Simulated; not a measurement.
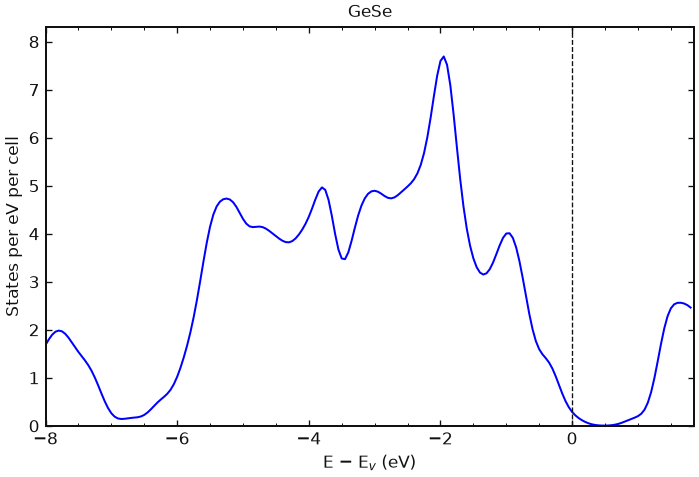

Density of states. Energies are counted from the top of the valence band. The curve is built from the levels of the k mesh with Gaussians 0.4 eV wide, which also blur the band edges.

System: GeSe, space group Pnma, 8 atoms in the cell, hydrostatic strain −3.0%.

Method: DFT, HSE06, plane waves, PAW, no spin polarisation, 2×4×4 k mesh.

> Metal or insulator, going by the density of states?

There is a gap; over the k points computed it is 0.98 eV (direct among those points).

> Where is the tallest peak of the filled states in the window?

Within the window shown, the tallest peak of the filled states lies 1.9 eV under the valence-band top, at about 7.7 states per eV and cell.

The k mesh is coarse, so the curve is spiky and fine features aren't converged.

Cost: the HSE06 single point behind this (8 atoms in its input) took 57 s of wall time on one NVIDIA H100 GPU, with 2 threads of AMD EPYC 7R13 (Zen 3). The host was shared, so the time is rough. The program was a development build.
